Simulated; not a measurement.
## Ni3Si: band-structure calculation (part 2 of 2)

Ni3Si (Pm-3m, 4 atoms in the cell); DFT r2SCAN, scalar-relativistic, plane waves, PAW, spin-polarised; cutoff 500 eV, 12×12×12 k-mesh, Gaussian smearing of 0.1 eV, collinear spins. The structure derives from an entry of the Crystallography Open Database.

Geometry of the input (Å; fractional positions):
```
3.5063  0.0000  0.0000
0.0000  3.5063  0.0000
0.0000  0.0000  3.5063
Si 0.0000  0.0000  0.0000
Ni 0.0000  0.5000  0.5000
Ni 0.5000  0.0000  0.5000
Ni 0.5000  0.5000  0.0000
```

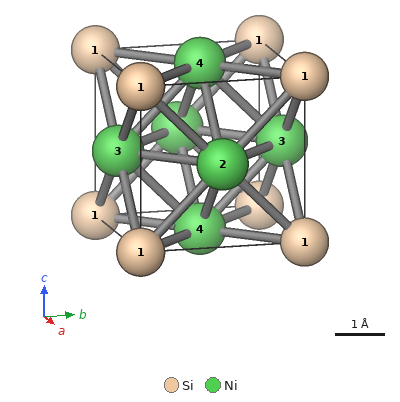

The input geometry (ball-and-stick view of the cell of the calculation, seen slightly off an axis; atoms are numbered from 1 in the order of the input).

Log, continued
```
SCF iter   1: F=—  HF=-18171.036908 eV  |F-HF|=—  |Δ(HF+E_count)|=         —  Δρ=1.04e-1 (↑1.04e-1 ↓5.59e-2)  dr2=1.39e0  dr2_τ=4.35e-2  dr2_m=2.26e0  M=3.291 μB ∫|m|=4.009 μB  β_m=0.66  ethr=2.79e-3  ⟨swp⟩=3.6  Hψ=37652  notcnv=0
Mixer restart at iter 1: flushing history
preconditioner: auto → Kerker (q_TF=auto, 2.867 Å⁻¹)  [metal: Δε(μ)=0.017 eV  Ē_g=10.775 eV  σ=0.100 eV  W_gap=0.09  n_scr=18 (ndim 8)  ℏωp=33.0 eV  f_vac=0.000  D(μ)=3.65/eV (n_scr^D=32)]
spin=Collinear: Kerker preconditioning applied to the charge; magnetization (m = ρ↑ − ρ↓) channel mixes plain (no charge-response kernel on spin).
SCF iter   2: F=—  HF=-18171.029178 eV  |F-HF|=—  |Δ(HF+E_count)|=   7.73e-3  Δρ=4.91e-2 (↑3.19e-2 ↓4.91e-2)  dr2=2.78e-1  dr2_τ=7.33e-3  dr2_m=5.53e-1  M=2.849 μB ∫|m|=3.752 μB  β_m=1.00  ethr=2.40e-3  ⟨swp⟩=4.1  Hψ=13107  notcnv=0  defer=41  κ⁻¹=1.0e0(r=1)
SCF iter   3: F=—  HF=-18173.009138 eV  |F-HF|=—  |Δ(HF+E_count)|=         —  Δρ=5.96e-2 (↑5.96e-2 ↓3.23e-2)  dr2=5.65e-1  dr2_τ=4.00e-3  dr2_m=6.50e-1  M=2.083 μB ∫|m|=2.886 μB  β_m=1.00  ethr=4.79e-4  ⟨swp⟩=2.7  Hψ=13981  notcnv=0  defer=568
Mixer restart at iter 3: flushing history
SCF iter   4: F=—  HF=-18177.425841 eV  |F-HF|=—  |Δ(HF+E_count)|=    4.42e0  Δρ=1.50e-1 (↑4.51e-2 ↓1.50e-1)  dr2=1.02e1  dr2_τ=1.29e-2  dr2_m=1.19e0  M=1.044 μB ∫|m|=1.721 μB  β_m=0.60  ethr=8.62e-5  ⟨swp⟩=3.5  Hψ=17884  notcnv=0  defer=561
SCF iter   5: F=—  HF=-18176.330244 eV  |F-HF|=—  |Δ(HF+E_count)|=    1.10e0  Δρ=4.65e-2 (↑1.07e-2 ↓4.65e-2)  dr2=1.02e0  dr2_τ=1.73e-2  dr2_m=2.41e-1  M=1.051 μB ∫|m|=1.652 μB  β_m=1.00  ethr=8.62e-5  ⟨swp⟩=4.0  Hψ=19064  notcnv=0  defer=601  κ⁻¹=1.0e0(r=1)
SCF iter   6: F=—  HF=-18176.354037 eV  |F-HF|=—  |Δ(HF+E_count)|=   2.38e-2  Δρ=2.87e-2 (↑9.79e-3 ↓2.87e-2)  dr2=4.64e-1  dr2_τ=6.46e-4  dr2_m=1.01e-1  M=0.761 μB ∫|m|=1.292 μB  β_m=1.00  ethr=8.62e-5  ⟨swp⟩=2.1  Hψ=13803  notcnv=0  defer=592  κ⁻¹=6.9e-3(r=2)
SCF iter   7: F=—  HF=-18176.325726 eV  |F-HF|=—  |Δ(HF+E_count)|=   2.83e-2  Δρ=7.03e-3 (↑6.52e-3 ↓7.03e-3)  dr2=8.11e-2  dr2_τ=1.54e-4  dr2_m=1.51e-3  M=0.367 μB ∫|m|=0.743 μB  β_m=0.30  ethr=8.62e-5  ⟨swp⟩=2.5  Hψ=11888  notcnv=0  defer=589  κ⁻¹=2.4e-3(r=3)
SCF iter   8: F=—  HF=-18176.424929 eV  |F-HF|=—  |Δ(HF+E_count)|=   9.92e-2  Δρ=1.54e-2 (↑5.27e-3 ↓1.54e-2)  dr2=3.08e-2  dr2_τ=3.02e-4  dr2_m=3.42e-2  M=0.196 μB ∫|m|=0.404 μB  β_m=1.00  ethr=8.62e-5  ⟨swp⟩=2.2  Hψ=13124  notcnv=0  defer=579  κ⁻¹=8.4e-5(r=4)
SCF iter   9: F=—  HF=-18176.483088 eV  |F-HF|=—  |Δ(HF+E_count)|=   5.82e-2  Δρ=3.86e-2 (↑2.29e-2 ↓3.86e-2)  dr2=1.04e-1  dr2_τ=1.98e-3  dr2_m=3.70e-1  M=0.383 μB ∫|m|=0.676 μB  β_m=1.00  ethr=5.32e-5  ⟨swp⟩=3.0  Hψ=13617  notcnv=0  defer=579  κ⁻¹=4.1e-5(r=5)
SCF iter  10: F=—  HF=-18176.651013 eV  |F-HF|=—  |Δ(HF+E_count)|=   1.68e-1  Δρ=5.30e-3 (↑5.30e-3 ↓1.22e-3)  dr2=1.13e-2  dr2_τ=1.94e-5  dr2_m=2.03e-3  M=0.171 μB ∫|m|=0.294 μB  β_m=1.00  ethr=5.32e-5  ⟨swp⟩=2.2  Hψ=13926  notcnv=0  defer=571  κ⁻¹=1.2e-5(r=6)
SCF iter  11: F=—  HF=-18176.649099 eV  |F-HF|=—  |Δ(HF+E_count)|=   1.91e-3  Δρ=2.73e-3 (↑2.73e-3 ↓1.02e-3)  dr2=3.91e-3  dr2_τ=5.59e-6  dr2_m=3.94e-4  M=0.166 μB ∫|m|=0.279 μB  β_m=1.00  ethr=1.95e-5  ⟨swp⟩=1.0  Hψ=6576  notcnv=0  defer=571  κ⁻¹=6.0e-6(r=7)
SCF iter  12: F=—  HF=-18176.648571 eV  |F-HF|=—  |Δ(HF+E_count)|=   5.28e-4  Δρ=1.02e-3 (↑1.02e-3 ↓3.44e-4)  dr2=2.71e-4  dr2_τ=1.35e-6  dr2_m=7.81e-5  M=0.149 μB ∫|m|=0.242 μB  β_m=1.00  ethr=6.74e-6  ⟨swp⟩=2.1  Hψ=9282  notcnv=0  defer=571  κ⁻¹=2.2e-6(r=8)
SCF iter  13: F=—  HF=-18176.650088 eV  |F-HF|=—  |Δ(HF+E_count)|=   1.52e-3  Δρ=1.45e-3 (↑1.45e-3 ↓1.00e-3)  dr2=1.43e-3  dr2_τ=1.76e-6  dr2_m=2.30e-5  M=0.139 μB ∫|m|=0.225 μB  β_m=1.00  ethr=4.67e-7  ⟨swp⟩=2.1  Hψ=11472  notcnv=0  defer=571  κ⁻¹=3.0e-6(r=8)
SCF iter  14: F=—  HF=-18176.650624 eV  |F-HF|=—  |Δ(HF+E_count)|=   5.36e-4  Δρ=5.99e-4 (↑5.99e-4 ↓5.06e-4)  dr2=1.19e-5  dr2_τ=8.20e-7  dr2_m=1.18e-4  M=0.129 μB ∫|m|=0.208 μB  β_m=1.00  ethr=4.67e-7  ⟨swp⟩=2.0  Hψ=10902  notcnv=0  defer=571  κ⁻¹=9.4e-7(r=8)
SCF iter  15: F=—  HF=-18176.650826 eV  |F-HF|=—  |Δ(HF+E_count)|=   2.02e-4  Δρ=2.52e-4 (↑2.52e-4 ↓1.70e-4)  dr2=5.11e-6  dr2_τ=1.12e-7  dr2_m=1.65e-5  M=0.130 μB ∫|m|=0.207 μB  β_m=1.00  ethr=2.05e-8  ⟨swp⟩=2.7  Hψ=11673  notcnv=0  defer=571  κ⁻¹=6.0e-7(r=8)
SCF iter  16: F=—  HF=-18176.650866 eV  |F-HF|=—  |Δ(HF+E_count)|=   3.97e-5  Δρ=1.31e-4 (↑4.90e-5 ↓1.31e-4)  dr2=8.04e-6  dr2_τ=2.37e-8  dr2_m=1.05e-6  M=0.128 μB ∫|m|=0.205 μB  β_m=1.00  ethr=8.81e-9  ⟨swp⟩=2.0  Hψ=11466  notcnv=0  defer=571  κ⁻¹=3.6e-7(r=8)
SCF iter  17: F=—  HF=-18176.650865 eV  |F-HF|=—  |Δ(HF+E_count)|=   1.06e-6  Δρ=5.77e-5 (↑5.77e-5 ↓4.32e-5)  dr2=2.22e-6  dr2_τ=6.82e-9  dr2_m=6.60e-8  M=0.127 μB ∫|m|=0.201 μB  β_m=1.00  ethr=8.81e-9  ⟨swp⟩=2.1  Hψ=10220  notcnv=0  defer=571  κ⁻¹=1.1e-7(r=8)
SCF iter  18: F=—  HF=-18176.650864 eV  |F-HF|=—  |Δ(HF+E_count)|=   1.55e-6  Δρ=3.33e-5 (↑1.48e-5 ↓3.33e-5)  dr2=1.53e-7  dr2_τ=1.65e-9  dr2_m=1.86e-7  M=0.126 μB ∫|m|=0.201 μB  β_m=1.00  ethr=3.83e-9  ⟨swp⟩=2.3  Hψ=10192  notcnv=0  defer=571  κ⁻¹=6.3e-7(r=8)
SCF iter  19: F=—  HF=-18176.650868 eV  |F-HF|=—  |Δ(HF+E_count)|=   4.36e-6  Δρ=1.58e-5 (↑1.58e-5 ↓1.10e-5)  dr2=1.73e-8  dr2_τ=3.11e-10  dr2_m=6.04e-8  M=0.125 μB ∫|m|=0.199 μB  β_m=1.00  ethr=2.64e-10  ⟨swp⟩=2.3  Hψ=11577  notcnv=0  defer=571  κ⁻¹=3.6e-7(r=8)
SCF iter  20: F=—  HF=-18176.650868 eV  |F-HF|=—  |Δ(HF+E_count)|=   5.02e-7  Δρ=1.44e-5 (↑3.00e-6 ↓1.44e-5)  dr2=3.62e-8  dr2_τ=1.24e-10  dr2_m=2.44e-8  M=0.125 μB ∫|m|=0.199 μB  β_m=1.00  ethr=2.99e-11  ⟨swp⟩=2.3  Hψ=11664  notcnv=0  defer=571  κ⁻¹=3.2e-7(r=8)
SCF iter  21: F=—  HF=-18176.650869 eV  |F-HF|=—  |Δ(HF+E_count)|=   4.73e-7  Δρ=7.10e-6 (↑7.10e-6 ↓3.92e-6)  dr2=5.97e-9  dr2_τ=5.56e-11  dr2_m=1.04e-8  M=0.125 μB ∫|m|=0.198 μB  β_m=1.00  ethr=2.99e-11  ⟨swp⟩=2.6  Hψ=12110  notcnv=0  defer=571  κ⁻¹=7.9e-8(r=8)
SCF iter  22: F=—  HF=-18176.650869 eV  |F-HF|=—  |Δ(HF+E_count)|=   1.10e-7  Δρ=3.55e-6 (↑3.55e-6 ↓2.51e-6)  dr2=6.64e-10  dr2_τ=1.30e-11  dr2_m=3.45e-9  M=0.124 μB ∫|m|=0.197 μB  β_m=1.00  ethr=1.03e-11  ⟨swp⟩=2.3  Hψ=11642  notcnv=0  defer=571  κ⁻¹=7.3e-7(r=8)
SCF iter  23: F=—  HF=-18176.650869 eV  |F-HF|=—  |Δ(HF+E_count)|=   3.20e-8  Δρ=2.97e-6 (↑1.79e-6 ↓2.97e-6)  dr2=3.48e-10  dr2_τ=6.36e-12  dr2_m=2.16e-9  M=0.124 μB ∫|m|=0.197 μB  β_m=1.00  ethr=1.14e-12  ⟨swp⟩=2.4  Hψ=11711  notcnv=0  defer=571  κ⁻¹=3.7e-7(r=8)
SCF iter  24: F=—  HF=-18176.650869 eV  |F-HF|=—  |Δ(HF+E_count)|=   2.03e-8  Δρ=1.80e-6 (↑1.80e-6 ↓9.21e-7)  dr2=5.44e-10  dr2_τ=3.33e-12  dr2_m=6.49e-10  M=0.124 μB ∫|m|=0.197 μB  β_m=1.00  ethr=1.00e-12  ⟨swp⟩=3.0  Hψ=12730  notcnv=0  defer=571  κ⁻¹=2.7e-7(r=8)
SCF iter  25: F=—  HF=-18176.650869 eV  |F-HF|=—  |Δ(HF+E_count)|=   2.33e-9  Δρ=1.31e-6 (↑1.31e-6 ↓5.87e-7)  dr2=2.80e-10  dr2_τ=4.23e-12  dr2_m=2.28e-10  M=0.124 μB ∫|m|=0.197 μB  β_m=1.00  ethr=1.00e-12  ⟨swp⟩=11.8  Hψ=45534  notcnv=0  κ⁻¹=8.1e-7(r=8)
SCF iter  26: F=-18176.650869 eV  HF=-18176.650869 eV  |F-HF|=8.00e-10  |Δ(HF+E_count)|=   4.78e-9  Δρ=1.29e-6 (↑5.44e-7 ↓1.29e-6)  dr2=1.07e-9  dr2_τ=1.62e-12  dr2_m=6.77e-11  M=0.124 μB ∫|m|=0.197 μB  ethr=1.00e-12  ⟨swp⟩=7.0  Hψ=34772  notcnv=0
SCF 1 converged in 26 iterations: F = -18176.650869 eV  dr2 = 1.07e-9
  greatest PAW one-centre occupation: 1.001 electrons in one spin orbital (limit 2), on the Ni atom at site 2 (counted from 0), in its partial waves of l = 1
```

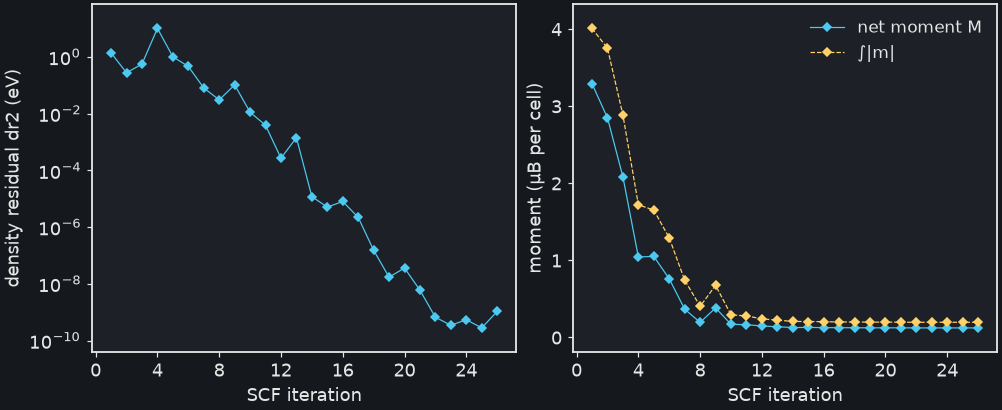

Convergence of the self-consistent field: density residual dr2 and magnetic moment against the SCF iteration. The residual falls unevenly and jumps up by a factor of two or more 6 times on the way down. The net moment goes from 3.3 to 0.1 μB per cell.

```
this state was not tested for a lower state beside it, because the mixer in use, unlike msr1, does not test its closes by its own steps (another_mixer; see scf.mixing.algorithm and scf.lower_state_search)
NSCF: frozen V_eff on 86 k-points
NSCF: frozen V_eff on 220 k-points
SCF converged after 26 iterations
Magnetization: 0.1240 μB (29.0620 up, 28.9380 down)
Absolute magnetization: 0.1966 μB (∫|ρ↑−ρ↓|, with the PAW one-centre terms)
Spin contamination: 0.0015 ħ² per cell (⟨S²⟩ above its minimum at these occupations)
Per-site moments (μB) at R_I (Å): [(-0.006409948646310461, 1.0227135415401853), (0.05107323375443433, 1.0227135415401853), (0.05107323375443476, 1.0227135415401853), (0.05107323375443415, 1.0227135415401853)]
Free energy (F): -18176.650869 eV
Harris-Foulkes:  -18176.650869 eV  (|F-HF|=8.00e-10)
Internal energy: -18176.641309 eV  (E = F + TS)
E sigma→0 (E₀):  -18176.646089 eV
Entropy (-TS):   -0.009560 eV (-2.390 meV/atom)
Fermi energy:    17.335389 eV
--- Per-component energies (eV) ---
  E_band       = -921.009815
  E_kinetic    = 894.688449
  E_local      = -11650.907363  (includes V_loc(G=0)·N_el)
  E_nonlocal   = 1946.566468
  E_hartree    = 4978.417512
  E_xc         = -290.623463
  E_vxc        = -405.546256  (∫ρ·V_xc dr)
  E_paw        = -5455.498586  (= ΣΔE_a)
  E_vpaw       = -1691.250703  (= ΣTr[D̂ρ^β])
  E_aug_tail   = 0.000654  (compensation charges beyond the density's cutoff)
  E_vtau       = 28.599340  (kinetic-family band-sum trace: ∫τ·v_τ [+ j·A + Jᵃ·Aᵃ] dr)
  E_ewald      = -8598.308341
  E_core_change = -0.976639  (= ΣΔE_core)
  E_smearing   = -0.009560  (= −TS)
  E_closure    = 0.000000  (closes the sum)
  Σ components = -18176.650869   (vs F -18176.650869, Δ=0.00e0)
--- Forces (eV/Å), atoms counted from 1 ---
  atom   1  Si    -0.00000000     0.00000000     0.00000000
  atom   2  Ni     0.00000000     0.00000000     0.00000000
  atom   3  Ni    -0.00000000    -0.00000000     0.00000000
  atom   4  Ni    -0.00000000     0.00000000    -0.00000000
  max |Σ_I F_I| component: 4.17e-29 eV/Å
--- Stress (GPa, compression-positive) ---
       -7.912971       0.000000       0.000000
        0.000000      -7.912971       0.000000
        0.000000       0.000000      -7.912971
  P = ⅓ Tr σ = -7.9130 GPa (-79.130 kbar)
--- Band table (eV; the first three rows and the last of 168) ---
  k-point 0 ↑: bands = ["-89.5575", "-89.5206", "-89.5206", "-48.5472", "-48.5472", "-48.5472", "-48.4840", "-48.4840", "-48.4840", "-48.3406", "-48.3406", "-48.3406", "4.7708", "12.1855", "13.0623", "13.0623", "13.6065", "13.6065", "13.6065", "15.6843", "15.6843", "15.6843", "16.3072", "16.3072", "16.3072", "16.5716", "16.5716", "16.9340", "17.2934", "17.2934", "17.2934", "22.5506", "23.8332", "23.8332", "28.4485", "28.4485", "28.4485", "31.8130", "31.8130"]
  k-point 1 ↑: bands = ["-89.5569", "-89.5212", "-89.5206", "-48.5458", "-48.5458", "-48.5453", "-48.4845", "-48.4845", "-48.4842", "-48.3428", "-48.3416", "-48.3416", "4.8564", "12.2033", "12.9340", "13.1221", "13.5972", "13.5972", "13.6314", "15.4929", "15.4929", "15.6571", "16.0364", "16.4182", "16.4182", "16.5730", "16.5902", "16.8999", "17.2935", "17.4541", "17.4541", "22.7425", "23.8142", "24.1243", "28.1418", "28.1418", "28.2194", "30.8840", "30.8840"]
  k-point 2 ↑: bands = ["-89.5553", "-89.5228", "-89.5206", "-48.5418", "-48.5418", "-48.5397", "-48.4858", "-48.4858", "-48.4845", "-48.3492", "-48.3443", "-48.3443", "5.1097", "12.0868", "12.6805", "13.2950", "13.5653", "13.5653", "13.7033", "15.2207", "15.2207", "15.5791", "15.6154", "16.4353", "16.4353", "16.5128", "16.5735", "16.8016", "17.2937", "17.9613", "17.9613", "22.9480", "23.7587", "25.0616", "27.1729", "27.1729", "27.7683", "30.7268", "30.7268"]
  k-point 83 ↓: bands = ["-89.4441", "-89.4441", "-89.4441", "-48.4918", "-48.4918", "-48.4918", "-48.4089", "-48.3525", "-48.3525", "-48.3525", "-48.2029", "-48.2029", "8.8022", "12.9134", "12.9134", "12.9134", "13.2877", "13.2877", "13.2877", "15.0745", "15.0745", "15.0745", "15.7451", "15.7451", "15.7451", "16.0428", "16.0428", "16.7583", "17.1569", "17.1569", "17.1569", "18.7060", "21.5320", "21.5320", "21.5320", "34.6320", "34.6320", "35.4374", "35.4374"]
--- Löwdin populations: 4 sites ---
  site symbol       q [e]    m [muB]
     0     Si      4.4012    -0.0140
     1     Ni     17.6351     0.0501
     2     Ni     17.6351     0.0501
     3     Ni     17.6351     0.0501
  spilling = 0.011959 (of n_electrons = 58.000000)
--- Bader charges: 4 sites ---
  site symbol  charge [e]  shift [e]    m [muB]
     0     Si      0.4000     0.0075    -0.0123
     1     Ni     -0.1333     0.0025     0.0455
     2     Ni     -0.1333     0.0025     0.0455
     3     Ni     -0.1333     0.0025     0.0455
  estimated error of the sums over rays = 2.7e-4 e
```

File bader_charges.tsv
```
# site	symbol	x_ang	y_ang	z_ang	partial_charge_e	electrons	volume_ang3	relative_density_drop	shared_charge_e	partial_wave_shift_e	spin_moment_mub
# quadrature_error_electrons = 2.7e-4
0	Si	0.0000	0.0000	0.0000	0.39997	13.60003	11.25	-	0.39997	0.00752	-0.01234
1	Ni	0.0000	1.7531	1.7531	-0.13333	28.13333	10.62	-	-0.13333	0.00251	0.04546
2	Ni	1.7531	0.0000	1.7531	-0.13332	28.13332	10.62	-	-0.13332	0.00251	0.04546
3	Ni	1.7531	1.7531	0.0000	-0.13332	28.13332	10.62	-	-0.13332	0.00251	0.04546
```

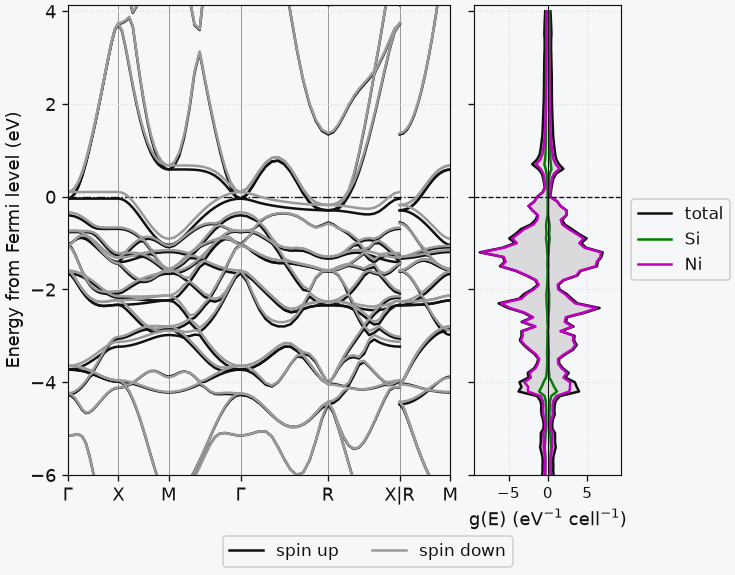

Band structure along Γ–X–M–Γ–R–X|R–M and density of states (projected on Löwdin-orthogonalised atomic shells), with energies from the Fermi level. Bands cross the Fermi level: a metal at this level of theory.

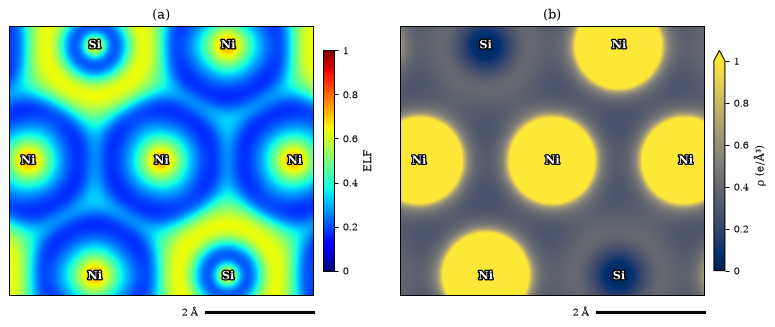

(a) electron localisation function; (b) valence charge density (pseudo) on the (111) plane of the conventional cell. Atoms in the plane: Si and Ni. Si–Ni (2.48 Å): ρ is about 0.36 e/Å³ halfway; the ELF is about 0.40 at the midpoint. Ni–Ni (2.48 Å): ρ is about 0.33 e/Å³ halfway; the ELF is about 0.25 at the midpoint (no localised pair between them). Away from the nuclei the density in this plane falls to 0.28 e/Å³ at its lowest. The strong features right at Ni lie inside the PAW spheres (semicore, d or f shells) and say nothing about bonding. Core electrons are frozen (PAW), so the fields are smoothed inside the atomic spheres.

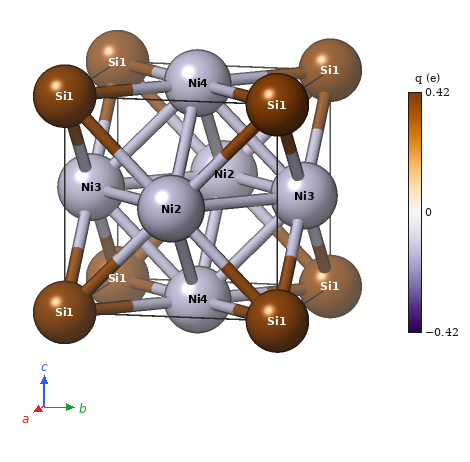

Bader charges, as the colour of each atom (ball-and-stick view of the cell of the calculation, seen slightly off an axis; atoms are numbered from 1 in the order of the input). By element: Si +0.40 and Ni −0.13 e.

The r2SCAN single point behind this (4 atoms in its input) took 97 s of wall time on one thread of Intel Xeon Platinum 8581C (Emerald Rapids), with a peak memory of 0.74 GiB. Launch command: `dft run input.yaml --threads 1 --pin off --max-ram 2560MiB --backend cpu --events-out ev --progress --plain --runs-dir out`. The host was shared, so the time is rough. The program was a development build.
